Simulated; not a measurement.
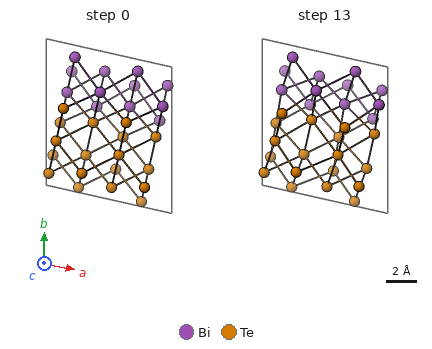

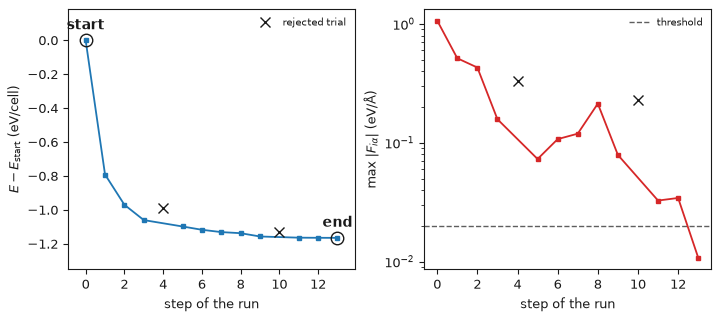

First and last geometry of a relaxation of a slab of composition Bi2Te3 (cut from the R-3m phase), with the history of the run. The picture is a ball-and-stick view of the 2 × 1 repeat of the cell, outlined in the plane, without the vacuum, seen along the c axis.

The slab is the (1 0 1) face of Bi2Te3.

Level of theory: DFT PBEsol, scalar-relativistic, plane waves, PAW.

Input
```yaml
crystal:
  lattice:
    - [4.3933726524, 0.0, 0.0]
    - [-2.1966863262, 9.7433367907, 0.0]
    - [0.0, 0.0, 25.5733117991]
  atoms:
    - { symbol: Bi, position: [0.4080336893, 0.8160673786, 0.293274491] }
    - { symbol: Te, position: [0.1078766062, 0.2157532124, 0.3233013404] }
    - { symbol: Bi, position: [0.8077184364, 0.6154368729, 0.3533282985] }
    - { symbol: Te, position: [0.5169392696, 0.0338785393, 0.3824170082] }
    - { symbol: Te, position: [0.2242275038, 0.4484550076, 0.4116990495] }
    - { symbol: Bi, position: [0.9334487217, 0.8668974435, 0.4407877207] }
    - { symbol: Te, position: [0.6332916386, 0.2665832772, 0.4708145701] }
    - { symbol: Bi, position: [0.3331334689, 0.6662669377, 0.5008415283] }
    - { symbol: Te, position: [0.0423543021, 0.0847086041, 0.5299302379] }
    - { symbol: Te, position: [0.7496425362, 0.4992850725, 0.5592122793] }
    - { symbol: Bi, position: [0.4588637542, 0.9177275083, 0.5883009505] }
    - { symbol: Te, position: [0.1587066711, 0.3174133421, 0.6183277999] }
    - { symbol: Bi, position: [0.8585485013, 0.7170970026, 0.648354758] }
    - { symbol: Te, position: [0.5677693345, 0.135538669, 0.6774434677] }
    - { symbol: Te, position: [0.2750575687, 0.5501151373, 0.706725509] }
basis:
  ecutwfc: 420
kpoints:
  mp_grid: { grid: [8, 4, 1] }
hamiltonian:
  xc: pbesol
scf:
  occupations: { method: gaussian, width: 0.1 }
output:
  forces: true
  eigenvalues: true
  write_density: true
  write_potential: true
  elf: true
  volumetric_format: npy
relax:
  adjacent_minimum: "off"
  f_tol: 0.02
  max_steps: 60
efield:
  axis: 3
  dipole_correction: true
  ramp_width: 0.04
```

Run as
```bash
dft run input.yaml --threads 8 --pin off --max-ram 15360MiB --backend cpu --events-out ev --progress --plain --runs-dir out
```

### Did the run converge, and what did it change?

It converged. After 11 accepted moves (13 points after the start) the energy has fallen by 1.164 eV per cell of the calculation. The largest force component goes from 1.1 to 0.011 eV/Å. The line search rejected the trial steps at points 4, 10 of the run, counted from 0. The atom that moves furthest relative to the structure's centre is Te15 (0.43 Å at 64° to the normal (−c side)). By element the largest moves are Te 0.43 Å, Bi 0.43 Å. The cell doesn't change. Among the contacts that change: Bi3–Te5 3.115 → 3.620 Å, Te2–Te4 3.202 → 2.786 Å, Te12–Te15 3.202 → 2.796 Å, Bi6–Te9 3.115 → 3.459 Å. Bond angles that change, for instance: Bi3–Bi6–Bi8 82.9° → 98.1°, Bi6–Bi8–Bi11 82.9° → 96.5°, Bi1–Bi3–Te5 175.3° → 162.3°. Cost: 13 min on 8 threads of Arm Neoverse V2, with other jobs on the host, peak memory 6.3 GiB.

```csv
step,"E − E(0), meV/atom","largest force component, eV/Å",note
0,0.00,1.0681,
1,-52.72,0.5148,
2,-64.62,0.4301,
3,-70.63,0.1579,
4,-66.04,0.3338,rejected
5,-73.15,0.0730,
6,-74.44,0.1073,
7,-75.35,0.1193,
8,-75.78,0.2136,
9,-77.08,0.0790,
10,-75.44,0.2309,rejected
11,-77.54,0.0326,
12,-77.59,0.0343,
13,-77.62,0.0108,
```
